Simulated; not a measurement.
Given this structure:

```yaml
crystal:
  lattice:
    - [3.48389, 0.00000, 0.00000]
    - [0.00000, 4.60794, 0.00000]
    - [-2.62593, 0.00000, 4.70367]
  atoms:
    - { symbol: Cu, position: [0.00000, 0.00000, 0.00000] }
    - { symbol: Cu, position: [0.00000, 0.50000, 0.50000] }
    - { symbol: F, position: [0.24420, 0.30114, 0.28950] }
    - { symbol: F, position: [0.75580, 0.80114, 0.21050] }
    - { symbol: F, position: [0.75580, 0.69886, 0.71050] }
    - { symbol: F, position: [0.24420, 0.19886, 0.78950] }
```

**Describe what this structure looks like.**

It has the composition CuF2. The lattice is primitive monoclinic and the space group P2_1/c (No. 14). One cell contains 2 Cu, 4 F, 6 atoms in all.

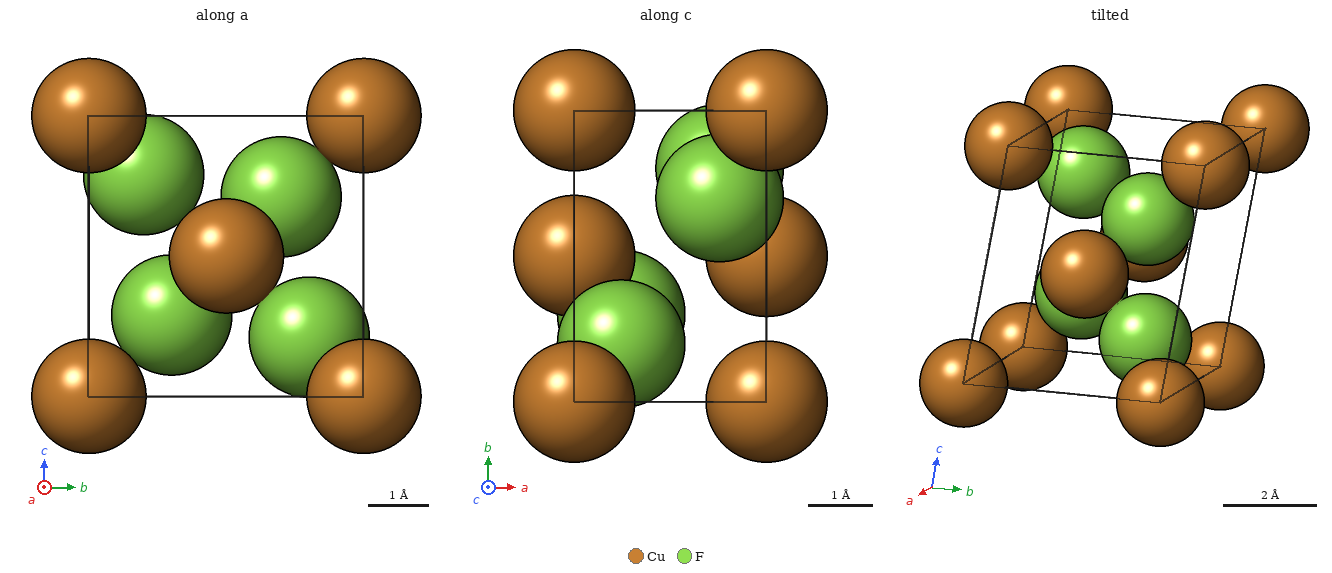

Structure drawing (space-filling), viewed along the a axis, along the c axis and slightly off an axis. The edges of the conventional unit cell are marked.

Starting structure: a structure based on an entry of the Crystallography Open Database. It was relaxed at fixed volume with the program, DFT PBE+U+D3(BJ), scalar-relativistic, plane waves, PAW.

Time and hardware: the PBE+U+D3(BJ) fixed-volume relaxation behind this (6 atoms in its input) took 3 min of wall time on 2 threads of Arm Neoverse V1, with a peak memory of 0.96 GiB. Command: `dft run input.yaml --threads 2 --pin off --max-ram 5120MiB --backend cpu --events-out ev --progress --plain --runs-dir out`. The host was shared, and the program was a development build.
